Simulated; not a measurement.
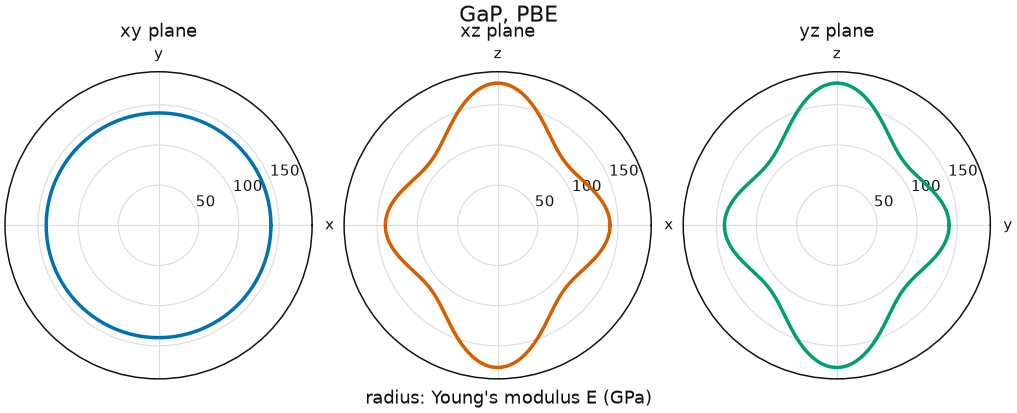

The plot gives the computed Young's modulus as a function of direction in the xy, xz and yz planes for GaP, space group P6_3mc (No. 186).

The given structure:
```yaml
crystal:
  lattice:
    - [3.84172, 0.00000, 0.00000]
    - [-1.92086, 3.32703, 0.00000]
    - [0.00000, 0.00000, 6.33293]
  atoms:
    - { symbol: Ga, position: [0.33333, 0.66667, 0.00005] }
    - { symbol: Ga, position: [0.66667, 0.33333, 0.50005] }
    - { symbol: P, position: [0.33333, 0.66667, 0.37395] }
    - { symbol: P, position: [0.66667, 0.33333, 0.87395] }
```

Computed with an electronic-structure code: plane-wave DFT, no spin polarisation; elastic constants in Voigt order on the axes of the given cell. Level: PBE.

```json
{"setting": "k mesh", "value": "7×7×4"}
{"setting": "occupations", "value": "fixed"}
{"setting": "potentials", "value": "built-in PAW"}
{"setting": "wave cutoff", "value": "420 eV"}
{"setting": "density cutoff", "value": "1680 eV"}
{"setting": "program settings", "value": "xc grid level 2, xc grid task forces"}
```

### Between which limits does E lie over all directions?

Over all directions E runs from 115 to 177 GPa, a ratio of 1.54.

### What is E along the Cartesian axes and along their diagonal?

E is 140 GPa along x, 140 GPa along y and 177 GPa along z, and 116 GPa along the body diagonal x + y + z.

Time and hardware: the PBE elastic-constant run behind this (4 atoms in its input) took 1.7 min of wall time on 2 threads of Arm Neoverse V1, with a peak memory of 0.37 GiB. The command was `dft run input.yaml --threads 2 --pin off --max-ram 5120MiB --backend cpu --events-out ev --progress --plain --runs-dir out`. The host was shared, and the program was a development build.
